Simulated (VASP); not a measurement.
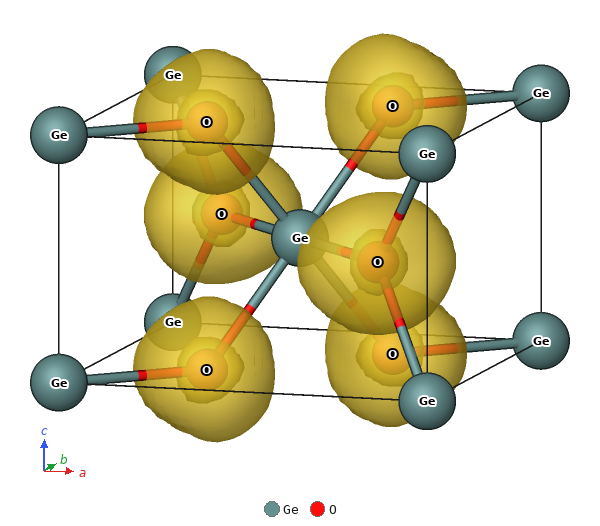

Figure. GeO2. Isosurface of the ELF at 0.7 (yellow), seen slightly off an axis. Core shells and regions of very low density are left out. Sticks mark near contacts.

Space group P4₂/mnm; not relaxed (largest force 0.3 eV/Å); computed pressure about 15 GPa in this cell.

Method: VASP Kohn-Sham DFT of a periodic cell, PBE, VASP PAW PBE potentials, recommended in VASP 6.6.1.

Question: Where are the electrons localised?

Answer: At this value the surface marks out four regions wrapped around O (the valence shell of each), counted in one cell of 6 atoms. Regions shared between cells count once. Profiles from the grid: Ge–O (1.87 Å): the ELF peaks at about 0.85 in the valence shell of O, 0.6 Å from its nucleus, and is about 0.55 at the midpoint. Ge–O (1.91 Å): the ELF peaks at about 0.85 in the valence shell of O, 0.6 Å from its nucleus, and is about 0.50 at the midpoint.

The PBE single point behind this (6 atoms in its input) took 92 s on one MPI rank of Intel Xeon Platinum 8375C (Ice Lake). The command was `mpirun -np 1 vasp_std > vasp.out`. The host was shared with other jobs, which can slow a run.
